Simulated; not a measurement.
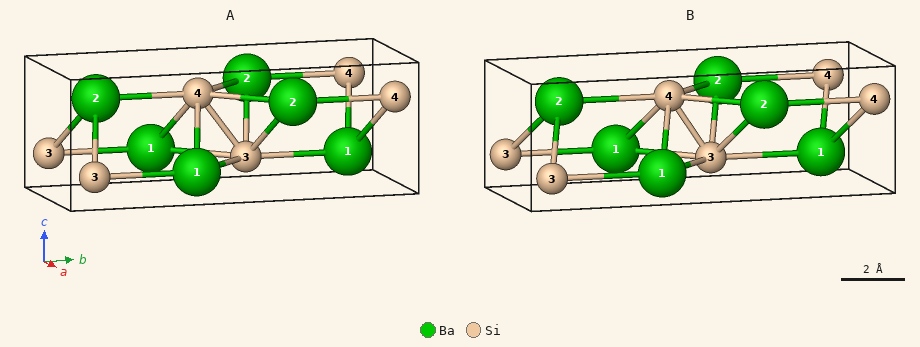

Two geometries of a crystal of BaSi (a generated structure, set up in Cmcm) (coarse preliminary run), drawn at one scale. One is the start of a relaxation, the other its converged end. A ball-and-stick model of the conventional cell (2 times the calculation's cell), seen slightly off an axis. Lengths and directions refer to the drawn axes.

Level of theory: DFT r2SCAN, scalar-relativistic, plane waves, PAW. Set-up: plane-wave cutoff 500 eV; k-point mesh 4 × 4 × 6; occupations gaussian; smearing width 0.1 eV; no spin polarisation; cell and atoms relaxed; force threshold 0.05 eV/Å; at most 60 steps.

Which of the two is the end point?

Structure B is the relaxed one. Case: Ca → Ba on all its sites, cell and atoms relaxed. Over 4 accepted moves (5 points after the start) the energy falls by 52.1 meV per atom. The largest force component goes from 1.1 to 0.0072 eV/Å. Pressure: 1.25 GPa at the start and 0.01 GPa at the end. At 1 point the geometry stayed and the basis and grid were re-selected for the new cell (energy shift of less than 0.05 meV per atom at most each time). The largest moves relative to the cell, 0.14 Å, are those of Si3 and Si4. Si3 goes along −b. Largest moves by element: Si 0.14 Å, Ba 0.02 Å. The volume changes by +2.6 %, with a 4.962 → 5.026 Å (+1.3 %), b 11.674 → 12.202 Å (+4.5 %), c 4.258 → 4.128 Å (−3.1 %). Near-neighbour distances that change, for instance: Ba1–Si3 3.421 → 3.692 Å, Si3–Si4 2.665 → 2.490 Å, Ba1–Si4 3.369 → 3.407 Å, Ba1–Si3 (another image) 3.463 → 3.481 Å. The space group stays Cmcm (No. 63). Cost: 57 s on 1 thread of Arm Neoverse V2, on a shared host, peak memory 0.76 GiB.
